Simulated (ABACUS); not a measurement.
Geometry relaxation, with input and output: KBr (part 3 of 3)

Continued. System: KBr (2 atoms in the cell). Method: Kohn-Sham DFT of a periodic cell, PBE, unnamed-code NC PBE, no spin polarisation (ABACUS 3.10.1); cutoff 1360.57 eV, 6×6×6 k-mesh, fermi-dirac of 0.05 eV. The structure derives from an entry of the Crystallography Open Database. The settings are looser than a standard set-up, so the numbers are not reference values.

Geometry of the input (Å; fractional positions):
```
0.0000  3.3000  3.3000
3.3000  0.0000  3.3000
3.3000  3.3000  0.0000
Br 0.5000  0.5000  0.5000
K  0.0000  0.0000  0.0000
```

**Log, continued**
```
----------------------------------------------------------------
 TOTAL-STRESS (KBAR)
----------------------------------------------------------------
        12.1127424322         0.0000000000        -0.0000000000
        -0.0000000000        12.1127424322        -0.0000000000
        -0.0000000000         0.0000000000        12.1127424322
----------------------------------------------------------------
 TOTAL-PRESSURE: 12.112742 KBAR

 Largest gradient in force is 0.000000 eV/A.
 Threshold is 0.020000 eV/A.

 Largest gradient in stress is 12.112742 kbar.
 Threshold is 0.200000 kbar.

 Relaxation is not converged yet!
DIRECT COORDINATES
    atom                   x                   y                   z     mag                  vx                  vy                  vz
taud_Br1            0.5000000000        0.5000000000        0.5000000000  0.0000        0.0000000000        0.0000000000        0.0000000000
taud_K1            0.0000000000        0.0000000000        0.0000000000  0.0000        0.0000000000        0.0000000000        0.0000000000

                          Volume (Bohr^3) = 505.066191
                             Volume (A^3) = 74.842998

 Lattice vectors: (Cartesian coordinate: in unit of a_0)
            -0.000000           +3.344829           +3.344829
            +3.344829           +0.000000           +3.344829
            +3.344829           +3.344829           -0.000000
 Reciprocal vectors: (Cartesian coordinate: in unit of 2 pi/a_0)
            -0.149484           +0.149484           +0.149484
            +0.149484           -0.149484           +0.149484
            +0.149484           +0.149484           -0.149484

 -------------------------------------------
 STEP OF RELAXATION : 2
 -------------------------------------------

[... set-up of the moved cell ...]

 LCAO ALGORITHM --------------- ION=   2  ELEC=   1--------------------------------

 Density error is 0.001221905073
----------------------------------------------------------
     Energy           Rydberg                 eV
----------------------------------------------------------
 E_KohnSham     -95.8903731577       -1304.6554582903
 E_Harris       -95.8907317436       -1304.6603371024
 E_Fermi        0.2303491908         3.1340615243
----------------------------------------------------------

[... 4 further cycles ...]
 LCAO ALGORITHM --------------- ION=   2  ELEC=   6--------------------------------

 Density error is 0.000000034182
----------------------------------------------------------
     Energy           Rydberg                 eV
----------------------------------------------------------
 E_KohnSham     -95.8903756230       -1304.6554918328
 E_KS(sigma->0) -95.8903756230       -1304.6554918328
 E_Harris       -95.8903756273       -1304.6554918911
 E_band         -9.6253615298        -130.9597621159
 E_one_elec     -30.7759203660       -418.7278781724
 E_Hartree      20.0852626979        273.2740185179
 E_xc           -27.1898774471       -369.9372612022
 E_Ewald        -58.0098405077       -789.2643709761
 E_entropy(-TS) -0.0000000000        -0.0000000000
 E_descf        0.0000000000         0.0000000000
 E_exx          0.0000000000         0.0000000000
 E_Fermi        0.2301692057         3.1316127014
----------------------------------------------------------

 charge density convergence is achieved
 final etot is -1304.65549183283 eV
 EFERMI = 3.13161270137 eV

 STATE ENERGY(eV) AND OCCUPATIONS    NSPIN == 1
[... levels at 16 further k points ...]

 correction force for each atom along direction 1 is -0.000000
 correction force for each atom along direction 2 is -0.000000
 correction force for each atom along direction 3 is 0.000000
------------------------------------------------------------------------------------------
 TOTAL-FORCE (eV/Angstrom)
------------------------------------------------------------------------------------------
                       Br1         0.0000000000         0.0000000000         0.0000000000
                        K1         0.0000000000         0.0000000000         0.0000000000
------------------------------------------------------------------------------------------

----------------------------------------------------------------
 TOTAL-STRESS (KBAR)
----------------------------------------------------------------
         3.5619097787        -0.0000000000         0.0000000000
        -0.0000000000         3.5619097787         0.0000000000
        -0.0000000000         0.0000000000         3.5619097787
----------------------------------------------------------------
 TOTAL-PRESSURE: 3.561910 KBAR

 Largest gradient in force is 0.000000 eV/A.
 Threshold is 0.020000 eV/A.

 Largest gradient in stress is 3.561910 kbar.
 Threshold is 0.200000 kbar.

 Relaxation is not converged yet!
DIRECT COORDINATES
    atom                   x                   y                   z     mag                  vx                  vy                  vz
taud_Br1            0.5000000000        0.5000000000        0.5000000000  0.0000        0.0000000000        0.0000000000        0.0000000000
taud_K1            0.0000000000        0.0000000000        0.0000000000  0.0000        0.0000000000        0.0000000000        0.0000000000

                          Volume (Bohr^3) = 515.477716
                             Volume (A^3) = 76.385825

 Lattice vectors: (Cartesian coordinate: in unit of a_0)
            -0.000000           +3.367656           +3.367656
            +3.367656           +0.000000           +3.367656
            +3.367656           +3.367656           -0.000000
 Reciprocal vectors: (Cartesian coordinate: in unit of 2 pi/a_0)
            -0.148471           +0.148471           +0.148471
            +0.148471           -0.148471           +0.148471
            +0.148471           +0.148471           -0.148471

 -------------------------------------------
 STEP OF RELAXATION : 3
 -------------------------------------------

[... set-up of the moved cell ...]

 LCAO ALGORITHM --------------- ION=   3  ELEC=   1--------------------------------

 Density error is 0.000610067628
----------------------------------------------------------
     Energy           Rydberg                 eV
----------------------------------------------------------
 E_KohnSham     -95.8904925546       -1304.6570827697
 E_Harris       -95.8898663949       -1304.6485634297
 E_Fermi        0.2986463834         4.0632925014
----------------------------------------------------------

[... 4 further cycles ...]
 LCAO ALGORITHM --------------- ION=   3  ELEC=   6--------------------------------

 Density error is 0.000000076870
----------------------------------------------------------
     Energy           Rydberg                 eV
----------------------------------------------------------
 E_KohnSham     -95.8904936250       -1304.6570973328
 E_KS(sigma->0) -95.8904936250       -1304.6570973328
 E_Harris       -95.8904944326       -1304.6571083205
 E_band         -9.7920470545        -133.2276350252
 E_one_elec     -31.4007494263       -427.2291136685
 E_Hartree      20.3094950841        276.3248566467
 E_xc           -27.1826155621       -369.8384581879
 E_Ewald        -57.6166237207       -783.9143821231
 E_entropy(-TS) -0.0000000000        -0.0000000000
 E_descf        0.0000000000         0.0000000000
 E_exx          0.0000000000         0.0000000000
 E_Fermi        0.2987121017         4.0641866447
----------------------------------------------------------

 charge density convergence is achieved
 final etot is -1304.65709733277 eV
 EFERMI = 4.06418664468 eV

 STATE ENERGY(eV) AND OCCUPATIONS    NSPIN == 1
 1/16 kpoint (Cartesian) = 0.00000 0.00000 0.00000 (2029 pws)
       1     -27.594516       0.009259
       2     -11.047552       0.009259
       3     -11.047552       0.009259
       4     -11.047552       0.009259
       5     -10.122412       0.009259
       6       1.843870       0.009259
       7       1.843870       0.009259
       8       1.843870       0.009259
       9       5.409926       0.000000

 2/16 kpoint (Cartesian) = 0.02475 0.02475 0.02475 (2037 pws)
       1     -27.593602       0.074074
       2     -11.116989       0.074074
       3     -11.048562       0.074074
       4     -11.048562       0.074074
       5     -10.029507       0.074074
       6       1.447787       0.074074
       7       1.791759       0.074074
       8       1.791759       0.074074
       9       6.124264       0.000000

 3/16 kpoint (Cartesian) = 0.04949 0.04949 0.04949 (2035 pws)
       1     -27.591777       0.074074
       2     -11.227651       0.074074
       3     -11.050574       0.074074
       4     -11.050574       0.074074
       5      -9.860573       0.074074
       6       0.816602       0.074074
       7       1.688549       0.074074
       8       1.688549       0.074074
       9       7.871158       0.000000

 4/16 kpoint (Cartesian) = 0.07424 0.07424 0.07424 (2031 pws)
       1     -27.590869       0.037037
       2     -11.271417       0.037037
       3     -11.051576       0.037037
       4     -11.051576       0.037037
       5      -9.766090       0.037037
       6       0.486042       0.037037
       7       1.637442       0.037037
       8       1.637442       0.037037
       9       9.828310       0.000000

 5/16 kpoint (Cartesian) = 0.00000 0.00000 0.04949 (2028 pws)
       1     -27.593299       0.055556
       2     -11.113986       0.055556
       3     -11.053840       0.055556
       4     -11.053840       0.055556
       5     -10.021633       0.055556
       6       1.378693       0.055556
       7       1.781666       0.055556
       8       1.781666       0.055556
       9       6.288252       0.000000

 6/16 kpoint (Cartesian) = 0.02475 0.02475 0.07424 (2030 pws)
       1     -27.591780       0.222222
       2     -11.179892       0.222222
       3     -11.058045       0.222222
       4     -11.056797       0.222222
       5      -9.921058       0.222222
       6       0.990005       0.222222
       7       1.677365       0.222222
       8       1.700792       0.222222
       9       7.472445       0.000000

[... levels at 10 further k points ...]

 correction force for each atom along direction 1 is 0.000000
 correction force for each atom along direction 2 is 0.000000
 correction force for each atom along direction 3 is 0.000000
------------------------------------------------------------------------------------------
 TOTAL-FORCE (eV/Angstrom)
------------------------------------------------------------------------------------------
                       Br1         0.0000000000         0.0000000000         0.0000000000
                        K1         0.0000000000         0.0000000000         0.0000000000
------------------------------------------------------------------------------------------

----------------------------------------------------------------
 TOTAL-STRESS (KBAR)
----------------------------------------------------------------
        -0.1779494215         0.0000000000        -0.0000000000
         0.0000000000        -0.1779494215        -0.0000000000
         0.0000000000        -0.0000000000        -0.1779494215
----------------------------------------------------------------
 TOTAL-PRESSURE: -0.177949 KBAR

 Largest gradient in force is 0.000000 eV/A.
 Threshold is 0.020000 eV/A.

 Largest gradient in stress is 0.177949 kbar.
 Threshold is 0.200000 kbar.

 Relaxation is converged!

 --------------------------------------------
 !FINAL_ETOT_IS -1304.6570973327684442 eV
 --------------------------------------------
```

**Trajectory as extended XYZ (Å, eV, eV/Å), 3 frames, from step=0 to step=2**
```
2
Lattice="0.0000 3.3000 3.3000 3.3000 0.0000 3.3000 3.3000 3.3000 0.0000" Properties=species:S:1:pos:R:3:forces:R:3 step=0 energy=-1304.64126 pressure_GPa=1.21
Br    3.3000    3.3000    3.3000    0.0000   0.0000   0.0000
K     0.0000    0.0000    0.0000    0.0000   0.0000   0.0000
2
Lattice="-0.0000 3.3448 3.3448 3.3448 0.0000 3.3448 3.3448 3.3448 -0.0000" Properties=species:S:1:pos:R:3:forces:R:3 step=1 energy=-1304.65549 pressure_GPa=0.36
Br    3.3448    3.3448    3.3448    0.0000   0.0000   0.0000
K     0.0000    0.0000    0.0000    0.0000   0.0000   0.0000
2
Lattice="-0.0000 3.3677 3.3677 3.3677 0.0000 3.3677 3.3677 3.3677 -0.0000" Properties=species:S:1:pos:R:3:forces:R:3 step=2 energy=-1304.65710 pressure_GPa=-0.02
Br    3.3677    3.3677    3.3677    0.0000   0.0000   0.0000
K     0.0000    0.0000    0.0000    0.0000   0.0000   0.0000
```

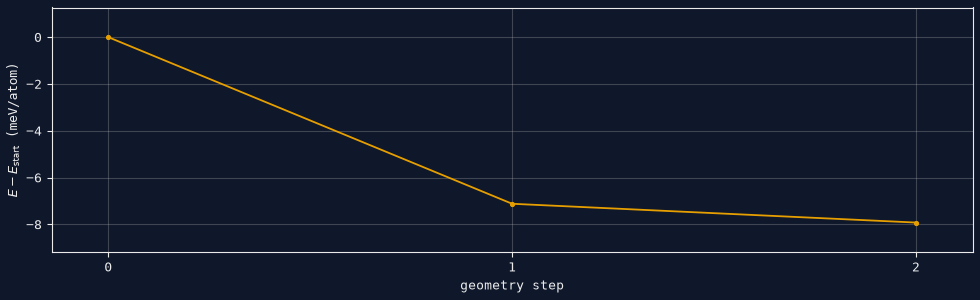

**Figure 1.** Progress of the relaxation, step by step (steps are counted from 0).

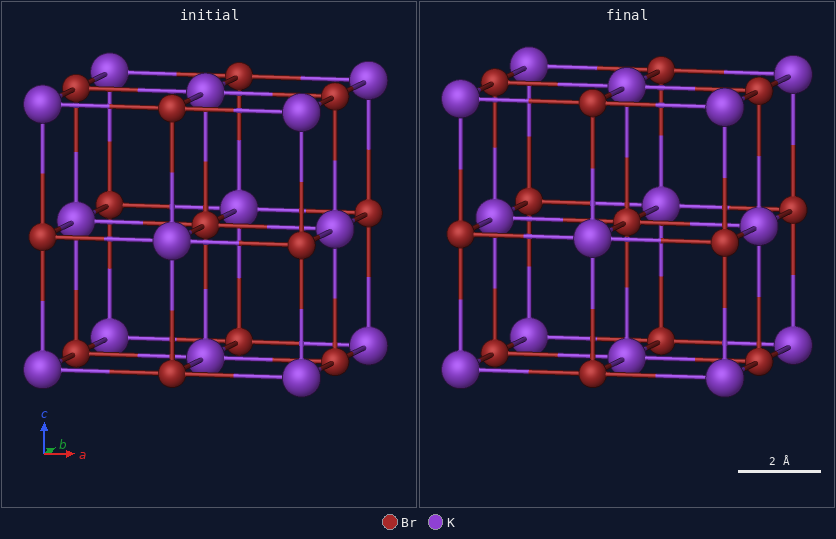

**Figure 2.** Before (left) and after (right) the relaxation, at one scale (ball-and-stick view of the cell 4 times as large as that of the calculation, set on its symmetry axes, seen slightly off an axis). The energy falls by 7.9 meV per atom in 2 geometry steps. All forces vanish by symmetry, so only the cell relaxes. The pressure goes from 1.21 to −0.02 GPa. No atom moves by more than 0.005 Å relative to the cell. Cell: a = b = c 6.600 → 6.735 Å (+2.1 %). Volume +6.3 %. Among the contacts that change: Br1–K2 3.300 → 3.368 Å. The space group stays Fm-3m (No. 225). (Atoms are counted from 1 in the order of the input.)

**Results in brief**

```tsv
quantity	value
outcome	converged
space group (tolerance 0.01 Å)	Fm-3m (225)
electrons treated	16
free energy	−1304.6571 eV
Fermi energy	4.064 eV
pressure	−0.02 GPa
final volume	76.39 Å³
largest force (length of the vector) at the end	under 0.001 eV/Å
final cell	a = 4.763 Å, b = 4.763 Å, c = 4.763 Å, α = 60.00°, β = 60.00°, γ = 60.00°
hardware	4 threads of Intel Xeon (Sapphire Rapids), 16 GiB of memory available, shared host
```

**Notes**

The settings depart from the standard set-up of this series, which can bear on the numbers. Points of doubt noted for this run: home made orbitals.
